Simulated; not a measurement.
**Geometry relaxation of Ga24P23Se (part 3 of 3)**

Continued. System: Ga24P23Se (defect cell, 48 atoms in the cell). Method: DFT PBE, scalar-relativistic, plane waves, PAW, spin-polarised; cutoff 420 eV, 2×2×2 k-mesh, Gaussian smearing of 0.05 eV, collinear spins. The structure derives from a Materials Project entry.

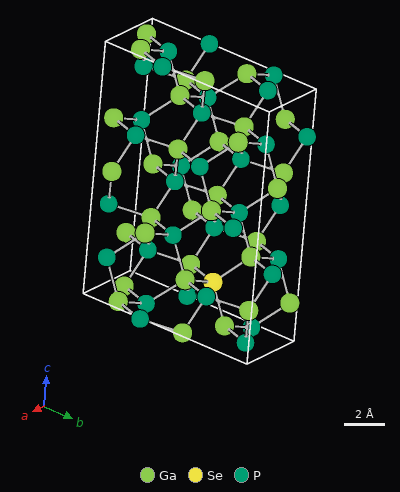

**Figure 1.** The geometry at step 1 of the log (ball-and-stick view of the cell of the calculation, seen slightly off an axis).

**Output, continued**
```
relax step   4: F+E_penalty+E_count = -113661.25084275 eV  Δ(F+E_penalty+E_count) = -1.250e-3 eV  max|allowed force component| = 5.391e-3 eV/Å  Δτ_max = 0.0085 Å  (9 SCF iters, accepted)
SCF converged after 9 iterations
Magnetization: 0.0000 μB (221.5000 up, 221.5000 down)
Absolute magnetization: 0.0000 μB (∫|ρ↑−ρ↓|, with the PAW one-centre terms)
Spin contamination: 0.0000 ħ² per cell (⟨S²⟩ above its minimum at these occupations)
Per-site moments (μB) at R_I (Å): [(3.0167791321461364e-8, 0.9614120789375462), (-1.325779057648517e-9, 0.9727143032172622), (6.933973586708591e-10, 0.9681510788305047), (1.425203334472826e-9, 0.9683997561241896), (8.404569360751183e-9, 0.9691736172240369), (-6.681427191692679e-9, 0.9700667532845788), (2.6687647783105005e-9, 0.9700506014908754), (2.026338772507493e-9, 0.969998526224596), (8.331421395191459e-9, 0.9691021557598956), (-6.0432666852816624e-9, 0.9700504769824086), (2.7638270680896395e-9, 0.9683916112318555), (6.983716107456376e-10, 0.9681367639554211), (-4.077366568916245e-9, 0.9704086745603495), (3.8013617282663854e-8, 0.960831963213802), (2.162378044119446e-8, 0.9607878245309752), (3.827664413873101e-9, 0.9689011201573696), (-5.795401091188406e-9, 0.969971066626562), (1.0287893408245101e-8, 0.9691611647334729), (3.3795556835519157e-9, 0.9689969974618683), (2.8474311990771555e-9, 0.9690592063340749), (-4.714806376622708e-9, 0.969919183216335), (1.0439966583228655e-8, 0.9691669089964241), (3.934647027690098e-9, 0.9689300492393359), (1.4907479872206025e-8, 0.9608560787199016), (-2.2597287725529926e-7, 1.040470646242604), (9.96040164342685e-9, 0.9714965327842405), (2.871363011700476e-8, 0.9608355310951785), (3.122157958038084e-9, 0.9610985296583774), (-3.752303198649057e-9, 0.9689011201573696), (2.985873875593487e-8, 0.9607878245309752), (3.7178229081848243e-9, 0.9690592063340749), (4.976854104531316e-9, 0.9689969974618683), (-2.2294014333892122e-9, 0.9689300492393359), (9.811590357557405e-9, 0.9608560787199016), (-9.135765093755681e-9, 0.9611486523987149), (1.6767159690897404e-8, 0.960831963213802), (2.3503722363992915e-8, 0.9616523510242413), (1.2211225241519312e-8, 0.9677759479785946), (-9.652371851515252e-9, 0.9674870451288448), (4.904148499796031e-9, 0.9614120789375462), (7.283415261699118e-10, 0.9683997561241896), (5.746773644851405e-9, 0.9681510788305047), (1.8669104398784214e-9, 0.9694616539144909), (2.766572283131107e-9, 0.9694026011187246), (5.712348545388691e-10, 0.9683916112318555), (4.782400071880305e-9, 0.9681367639554211), (6.140389022539322e-9, 0.9614394403082442), (4.1702228484775685e-9, 0.9675363292684169)]
Free energy (F): -113661.250843 eV
Harris-Foulkes:  -113661.250843 eV  (|F-HF|=1.22e-8)
Internal energy: -113661.243513 eV  (E = F + TS)
E sigma→0 (E₀):  -113661.247178 eV
Entropy (-TS):   -0.007330 eV (-0.153 meV/atom)
Fermi energy:    8.837932 eV
--- Per-component energies (eV) ---
  E_band       = -1767.904228
  E_kinetic    = 4524.525670
  E_local      = -55549.859362  (includes V_loc(G=0)·N_el)
  E_nonlocal   = 10381.889892
  E_hartree    = 25799.166504
  E_xc         = -3183.892704
  E_vxc        = -2897.328804  (∫ρ·V_xc dr)
  E_paw        = -62740.757200  (= ΣΔE_a)
  E_vpaw       = -9825.464482  (= ΣTr[D̂ρ^β])
  E_aug_tail   = -0.003119  (compensation charges beyond the density's cutoff)
  E_ewald      = -32892.313195
  E_smearing   = -0.007330  (= −TS)
  E_closure    = 0.000000  (closes the sum)
  Σ components = -113661.250843   (vs F -113661.250843, Δ=0.00e0)
--- Forces (eV/Å), atoms counted from 1 ---
  atom   1  Ga     0.00066879    -0.00133960    -0.00288989
  atom   2  Ga     0.00001003     0.00080476    -0.00216883
  atom   3  Ga     0.00244714     0.00047126    -0.00255938
  atom   4  Ga     0.00255928     0.00083368    -0.00096512
  atom   5  Ga    -0.00124052     0.00047252     0.00020324
  atom   6  Ga    -0.00031910     0.00383662    -0.00066760
  atom   7  Ga    -0.00134957     0.00151203    -0.00030215
  atom   8  Ga     0.00015495     0.00127804     0.00025203
  atom   9  Ga     0.00007796    -0.00093038     0.00054544
  atom  10  Ga    -0.00181950    -0.00005155    -0.00163321
  atom  11  Ga    -0.00071744    -0.00257653    -0.00142731
  atom  12  Ga    -0.00038764    -0.00235525    -0.00262832
  atom  13  Ga    -0.00046618     0.00005674    -0.00305646
  atom  14  Ga     0.00189949    -0.00111481    -0.00214590
  atom  15  Ga     0.00054610    -0.00158428     0.00060623
  atom  16  Ga     0.00020657    -0.00071058    -0.00163952
  atom  17  Ga    -0.00070174     0.00104660     0.00057810
  atom  18  Ga     0.00259627     0.00017523    -0.00080787
  atom  19  Ga    -0.00264326    -0.00539104    -0.00012334
  atom  20  Ga     0.00421835     0.00251493     0.00007566
  atom  21  Ga    -0.00075367     0.00072766     0.00036077
  atom  22  Ga     0.00194639    -0.00351050    -0.00097899
  atom  23  Ga     0.00039949    -0.00064261    -0.00090790
  atom  24  Ga     0.00109816    -0.00147761     0.00113181
  atom  25  Se    -0.00077061     0.00205744     0.00281793
  atom  26  P     -0.00129458    -0.00070523     0.00165744
  atom  27  P     -0.00158641     0.00110566     0.00150082
  atom  28  P     -0.00353763    -0.00210974     0.00101186
  atom  29  P     -0.00040412     0.00079416     0.00111443
  atom  30  P     -0.00232419    -0.00140095    -0.00140667
  atom  31  P     -0.00289316    -0.00254876     0.00113851
  atom  32  P      0.00120429     0.00348489     0.00047513
  atom  33  P     -0.00139269     0.00144256     0.00083563
  atom  34  P      0.00164811     0.00279511    -0.00051420
  atom  35  P     -0.00045839     0.00464836     0.00137435
  atom  36  P     -0.00082824     0.00067891     0.00203587
  atom  37  P      0.00035539     0.00042693     0.00153104
  atom  38  P      0.00288491    -0.00102154    -0.00056639
  atom  39  P     -0.00229114     0.00033202     0.00127242
  atom  40  P     -0.00270925    -0.00150604     0.00152492
  atom  41  P     -0.00023736    -0.00273190     0.00038825
  atom  42  P     -0.00121266    -0.00297644    -0.00000682
  atom  43  P      0.00184992    -0.00222134     0.00117462
  atom  44  P      0.00230114    -0.00056723     0.00011931
  atom  45  P      0.00131288     0.00069230     0.00154392
  atom  46  P      0.00153619     0.00166365    -0.00092539
  atom  47  P      0.00012374     0.00440030     0.00289997
  atom  48  P      0.00027616     0.00123283     0.00015517
  max |Σ_I F_I| component: 1.74e-5 eV/Å
--- Relaxed structure (4 steps of the walk, 4 accepted, 0 SCFs on fresh bases) ---
  F+E_penalty+E_count = -113661.25084275 eV   max|allowed force component| = 5.391e-3 eV/Å
  atoms:
    - { symbol: Ga, position: [0.2365267056951017, 0.404203011006668, 0.16648776462041984] }
    - { symbol: Ga, position: [0.7487209859385721, 0.9162616023632697, 0.16650019538749805] }
    - { symbol: Ga, position: [0.5829814795045201, 0.25104951149594185, 0.3341903104251922] }
    - { symbol: Ga, position: [0.0832081618047047, 0.750943631719152, 0.3343086513557472] }
    - { symbol: Ga, position: [0.9184636799271304, 0.08454636394431689, 0.5010022611418239] }
    - { symbol: Ga, position: [0.41635161258086617, 0.5825971416538548, 0.5008121560875434] }
    - { symbol: Ga, position: [0.25048256478840514, 0.9169283115671962, 0.6665475656922859] }
    - { symbol: Ga, position: [0.750433799022694, 0.41686930120450716, 0.666448391610779] }
    - { symbol: Ga, position: [0.583998634448357, 0.7499928575108785, 0.8320002762207843] }
    - { symbol: Ga, position: [0.08205947287418464, 0.24827102367464593, 0.8321691473462545] }
    - { symbol: Ga, position: [0.9154175620459388, 0.5831442987046374, -0.0012868170385724187] }
    - { symbol: Ga, position: [0.4153129965403948, 0.08335485888298802, -0.0011650772350638994] }
    - { symbol: Ga, position: [0.1657566911242365, 0.0004247858253104009, 0.1665174255198033] }
    - { symbol: Ga, position: [0.6820034355079208, 0.49230927930630003, 0.16649562392134093] }
    - { symbol: Ga, position: [0.5039905776119461, 0.8494066227629482, 0.3454120411256233] }
    - { symbol: Ga, position: [-0.0007292956574851369, 0.33248584559090244, 0.33381967002579443] }
    - { symbol: Ga, position: [0.8347760378562852, 0.6686450837295126, 0.5010001713564833] }
    - { symbol: Ga, position: [0.3335773142110544, 0.1679951872055028, 0.500899391676353] }
    - { symbol: Ga, position: [0.16611061501429802, 0.5009932932125784, 0.6662934786207892] }
    - { symbol: Ga, position: [0.6663698043121249, 0.0011978821662207502, 0.6667636894527597] }
    - { symbol: Ga, position: [0.5002879781198167, 0.33411108978255594, 0.8320054107335509] }
    - { symbol: Ga, position: [-0.0007718564095137787, 0.8336030226829566, 0.8321315307636652] }
    - { symbol: Ga, position: [0.8319833189055725, 0.16514271263089125, -0.0007562058606075117] }
    - { symbol: Ga, position: [0.3251143209527727, 0.670494969445693, -0.01236697124714184] }
    - { symbol: Se, position: [0.4366799767791692, 0.604121393982858, 0.16650432022138628] }
    - { symbol: P, position: [0.9362100036615966, 0.10403503364676375, 0.16654592674269125] }
    - { symbol: P, position: [0.7712492003351599, 0.4377819505388285, 0.335378764711116] }
    - { symbol: P, position: [0.2682419442776434, 0.9389877177260251, 0.33358796348244085] }
    - { symbol: P, position: [0.10446410987865543, 0.27132621593564055, 0.5004674499083049] }
    - { symbol: P, position: [0.6046037300617768, 0.7697142161856689, 0.501819669546138] }
    - { symbol: P, position: [0.4371519151362067, 0.10400997502011146, 0.6664530344198155] }
    - { symbol: P, position: [0.9371914431342292, 0.6040802246549687, 0.6665560996191461] }
    - { symbol: P, position: [0.7705319608018159, 0.9373537152977409, 0.8325737578072989] }
    - { symbol: P, position: [0.2693146329979409, 0.4343901215141537, 0.8312036382797978] }
    - { symbol: P, position: [0.10117516870807614, 0.7719111865318757, -0.000558036385438665] }
    - { symbol: P, position: [0.6023906696875121, 0.26887363600535574, -0.0023675524518929764] }
    - { symbol: P, position: [0.3551378927324499, 0.1856288951040936, 0.16650488461122157] }
    - { symbol: P, position: [0.8559144181136186, 0.688153229302221, 0.16650405272425153] }
    - { symbol: P, position: [0.6889740268939282, 0.023086864776365817, 0.33445072382203644] }
    - { symbol: P, position: [0.1858847604875136, 0.5215936020852623, 0.3349017805217628] }
    - { symbol: P, position: [0.02103564605440078, 0.8551248544987488, 0.5004803028101368] }
    - { symbol: P, position: [0.5206887875974601, 0.35380728661018557, 0.5003771586056869] }
    - { symbol: P, position: [0.35347966115738816, 0.687719209932031, 0.6670320861227821] }
    - { symbol: P, position: [0.8529524686107677, 0.1871977661842297, 0.6659801247380437] }
    - { symbol: P, position: [0.6870725484694706, 0.5211083822227078, 0.8325385281177593] }
    - { symbol: P, position: [0.1868502163312873, 0.019939890499565738, 0.8326426000510956] }
    - { symbol: P, position: [0.017450493539826972, 0.3531540084724806, -0.001926637317310298] }
    - { symbol: P, position: [0.5210529748322094, 0.8551151294026905, -0.0014565347113770083] }
--- Löwdin populations: 48 sites ---
  site symbol       q [e]    m [muB]
     0     Ga     12.9098     0.0000
     1     Ga     12.9512     0.0000
     2     Ga     12.9485     0.0000
     3     Ga     12.9485     0.0000
     4     Ga     12.9469     0.0000
     5     Ga     12.9486    -0.0000
     6     Ga     12.9484     0.0000
     7     Ga     12.9484     0.0000
     8     Ga     12.9469     0.0000
     9     Ga     12.9486    -0.0000
    10     Ga     12.9485     0.0000
    11     Ga     12.9485     0.0000
    12     Ga     12.9504     0.0000
    13     Ga     12.9172     0.0000
    14     Ga     12.9177     0.0000
    15     Ga     12.9496     0.0000
    16     Ga     12.9520    -0.0000
    17     Ga     12.9509     0.0000
    18     Ga     12.9513     0.0000
    19     Ga     12.9513     0.0000
    20     Ga     12.9520    -0.0000
    21     Ga     12.9509     0.0000
    22     Ga     12.9497     0.0000
    23     Ga     12.9177     0.0000
    24     Se     15.9673    -0.0000
    25      P      5.0025     0.0000
    26      P      5.0003     0.0000
    27      P      5.0005     0.0000
    28      P      5.0081    -0.0000
    29      P      4.9986     0.0000
    30      P      5.0020     0.0000
    31      P      5.0020     0.0000
    32      P      5.0081    -0.0000
    33      P      4.9986     0.0000
    34      P      5.0005    -0.0000
    35      P      5.0003     0.0000
    36      P      5.0046     0.0000
    37      P      5.0006     0.0000
    38      P      5.0015    -0.0000
    39      P      5.0017     0.0000
    40      P      5.0039     0.0000
    41      P      5.0007     0.0000
    42      P      5.0016     0.0000
    43      P      5.0015     0.0000
    44      P      5.0038     0.0000
    45      P      5.0007     0.0000
    46      P      5.0017     0.0000
    47      P      5.0015     0.0000
  spilling = 0.003011 (of n_electrons = 443.000000)
settings of this run that can trade accuracy for cost: output.eigenvalues: false. Do not mix this run's numbers with those of runs without the same settings; the input reference describes each key
```

**Trajectory as extended XYZ (Å, eV, eV/Å), 2 of the 4 frames kept, from step=1 to step=4**
```
48
Lattice="-5.7626 3.3270 6.3329 5.7626 -3.3270 6.3329 5.7626 9.9811 -6.3329" Properties=species:S:1:pos:R:3:forces:R:3 step=1 energy=-113660.71025
Ga    1.9295    1.0798    3.1773   -0.0665   0.2707  -1.8487
Ga    1.9209    1.1090    9.4997    0.0373   0.0055   0.0581
Ga    0.0000    4.4360    3.1668    0.0541  -0.0002  -0.0648
Ga    5.7626    1.1090    3.1668    0.0625   0.0992  -0.0927
Ga   -1.9209    7.7631    3.1668   -0.0156   0.0823  -0.0532
Ga    3.8417    4.4360    3.1668    0.0065   0.0648  -0.0633
Ga    7.6834    4.4360    3.1668   -0.0181   0.0133  -0.0266
Ga    1.9209    7.7631    3.1668   -0.0182  -0.0016  -0.0200
Ga    5.7626    7.7631    3.1668   -0.0886  -0.0520  -0.0548
Ga    5.7626    7.7631   -3.1661   -0.0528  -0.0429  -0.0531
Ga   -1.9209    1.1090    9.4997   -0.0502  -0.0996  -0.1033
Ga   -1.9209    1.1090    3.1668    0.0373  -0.0462  -0.0593
Ga    0.0000    2.2180    0.0003    0.0897  -0.0328  -0.0641
Ga    0.0128    2.1981    6.3794   -1.2403   0.8171  -0.1183
Ga    3.8517    2.2080    6.3347    1.3151   0.9014   0.5036
Ga    3.8417    2.2180    0.0004   -0.0575  -0.0210  -0.0533
Ga    1.9209    5.5450    6.3333   -0.0153   0.0640  -0.0057
Ga    1.9209    5.5450    0.0003    0.0384   0.0820   0.0170
Ga    5.7626    5.5450    0.0003    0.0614  -0.0643   0.0239
Ga    0.0000    8.8721    0.0003    0.1036  -0.0315   0.0392
Ga    3.8417    8.8721    0.0004   -0.0538  -0.0201  -0.0080
Ga    9.6043    5.5450    0.0004   -0.0506  -0.0876   0.0134
Ga   -3.8417    2.2180    6.3333   -0.0049   0.0643  -0.0647
Ga    1.9556   -1.1417    6.3558   -0.3296  -1.7566   0.4832
Se    1.9554    1.0417    5.5357   -0.3204   0.5278   0.1313
P    -3.8417    4.4360    5.5346   -0.0104   0.0024   0.0145
P     0.0000    4.4360    5.5346    0.1320  -0.2850   0.0979
P     5.7626    1.1090    5.5346   -0.0762  -0.1345  -0.0181
P     3.8417    4.4360   -0.7983   -0.0109  -0.0465   0.0348
P     3.8417    4.4360    5.5346   -0.1536  -0.1808  -0.0019
P     1.9209    7.7631   -0.7983   -0.0134   0.0023   0.0265
P     1.9209    7.7631    5.5346   -0.0019   0.0065   0.0224
P     5.7626    7.7631    5.5346    0.0260   0.0157   0.0344
P     5.7626    7.7631   -0.7983    0.1514   0.2070   0.0468
P     3.8417   -2.2180    5.5346    0.2010   0.0304  -0.0476
P    -1.9209    1.1090    5.5346    0.2125  -0.0192   0.0714
P     0.0000    2.2180    2.3682    0.1188  -0.0821   0.3047
P     0.0000    2.2180    8.7011    0.0751  -0.0532   0.3044
P    -1.9209    5.5450    2.3682   -0.0819  -0.0813  -0.0564
P     3.8417    2.2180    2.3682   -0.0537  -0.0868   0.2333
P     7.6834    2.2180    2.3682   -0.0094  -0.0230   0.0458
P     1.9209    5.5450    2.3682   -0.0380  -0.0087   0.0345
P     5.7626    5.5450    2.3682    0.0193  -0.0029   0.0215
P     0.0000    8.8721    2.3682    0.0130  -0.0109   0.0124
P     3.8417    8.8721    2.3682    0.0127   0.0284   0.0508
P     3.8417    8.8721   -3.9648   -0.0102   0.0402   0.0380
P     1.9209   -1.1090    2.3682    0.0384  -0.1331   0.1398
P     1.9209   -1.1090    8.7011    0.0361   0.0790   0.0739
48
Lattice="-5.7626 3.3270 6.3329 5.7626 -3.3270 6.3329 5.7626 9.9811 -6.3329" Properties=species:S:1:pos:R:3:forces:R:3 step=4 energy=-113661.25084
Ga    1.9256    1.1039    3.0033    0.0007  -0.0013  -0.0029
Ga    1.9249    1.1044    9.4898    0.0000   0.0008  -0.0022
Ga    0.0130    4.4399    3.1655    0.0024   0.0005  -0.0026
Ga    5.7744    1.1152    3.1655    0.0026   0.0008  -0.0010
Ga   -1.9184    7.7750    3.1792   -0.0012   0.0005   0.0002
Ga    3.8440    4.4455    3.1547   -0.0003   0.0038  -0.0007
Ga    7.6815    4.4356    3.1719   -0.0014   0.0015  -0.0003
Ga    1.9183    7.7617    3.1719    0.0002   0.0013   0.0003
Ga    5.7510    7.7520    3.1791    0.0001  -0.0009   0.0005
Ga    5.7532    7.7530   -3.1781   -0.0018  -0.0001  -0.0016
Ga   -1.9222    1.0926    9.4984   -0.0007  -0.0026  -0.0014
Ga   -1.9196    1.0928    3.1654   -0.0004  -0.0024  -0.0026
Ga    0.0068    2.2121   -0.0021   -0.0005   0.0001  -0.0031
Ga   -0.1337    2.2929    6.3824    0.0019  -0.0011  -0.0021
Ga    3.9810    2.2984    6.3835    0.0005  -0.0016   0.0006
Ga    3.8438    2.2233   -0.0131    0.0002  -0.0007  -0.0016
Ga    1.9297    5.5532    6.3483   -0.0007   0.0010   0.0006
Ga    1.9323    5.5504    0.0043    0.0026   0.0002  -0.0008
Ga    5.7694    5.5362    0.0051   -0.0026  -0.0054  -0.0001
Ga    0.0092    8.8681    0.0051    0.0042   0.0025   0.0001
Ga    3.8369    8.8572    0.0152   -0.0008   0.0007   0.0004
Ga    9.6034    5.5296    0.0044    0.0019  -0.0035  -0.0010
Ga   -3.8471    2.2110    6.3195    0.0004  -0.0006  -0.0009
Ga    1.9190   -1.2725    6.3834    0.0011  -0.0015   0.0011
Se    1.9244    1.1048    5.5369   -0.0008   0.0021   0.0028
P    -3.8357    4.4310    5.5331   -0.0013  -0.0007   0.0017
P     0.0110    4.4569    5.5328   -0.0016   0.0011   0.0015
P     5.7876    1.0980    5.5327   -0.0035  -0.0021   0.0010
P     3.8455    4.4401   -0.7896   -0.0004   0.0008   0.0011
P     3.8432    4.4594    5.5255   -0.0023  -0.0014  -0.0014
P     1.9207    7.7603   -0.7935   -0.0029  -0.0025   0.0011
P     1.9215    7.7612    5.5395    0.0012   0.0035   0.0005
P     5.7591    7.7550    5.5433   -0.0014   0.0014   0.0008
P     5.7411    7.7471   -0.8074    0.0016   0.0028  -0.0005
P     3.8620   -2.2371    5.5327   -0.0005   0.0046   0.0014
P    -1.9356    1.0860    5.5327   -0.0008   0.0007   0.0020
P    -0.0173    2.2259    2.3702    0.0004   0.0004   0.0015
P    -0.0072    2.2200    8.7240    0.0029  -0.0010  -0.0006
P    -1.9099    5.5536    2.3914   -0.0023   0.0003   0.0013
P     3.8644    2.2258    2.3595   -0.0027  -0.0015   0.0015
P     7.6906    2.2203    2.3792   -0.0002  -0.0027   0.0004
P     1.9218    5.5495    2.3693   -0.0012  -0.0030   0.0000
P     5.7699    5.5457    2.3696    0.0019  -0.0022   0.0012
P     0.0013    8.8622    2.3696    0.0023  -0.0006   0.0001
P     3.8412    8.8618    2.3789    0.0013   0.0007   0.0015
P     3.8363    8.8660   -3.9635    0.0015   0.0017  -0.0009
P     1.9234   -1.1361    2.3592    0.0001   0.0044   0.0029
P     1.9167   -1.1260    8.7244    0.0003   0.0012   0.0002
```

**Key numbers**

```json
{"quantity": "outcome", "value": "converged"}
{"quantity": "electrons treated", "value": "443"}
{"quantity": "free energy", "value": "−113661.2508 eV"}
{"quantity": "Fermi energy", "value": "8.838 eV"}
{"quantity": "net moment of the cell", "value": "0.00 μB"}
{"quantity": "integrated absolute moment", "value": "0.00 μB"}
{"quantity": "final volume", "value": "971.33 Å³"}
{"quantity": "largest force (length of the vector) at the end", "value": "0.006 eV/Å"}
{"quantity": "hardware", "value": "8 threads of Arm Neoverse V2, 24 GiB of memory available, shared host"}
{"quantity": "wall time", "value": "3.2 min (CPU time 25 min)"}
{"quantity": "peak memory", "value": "10 GiB"}
```

**Remarks**

The program warns: starting moments were lost or changed.
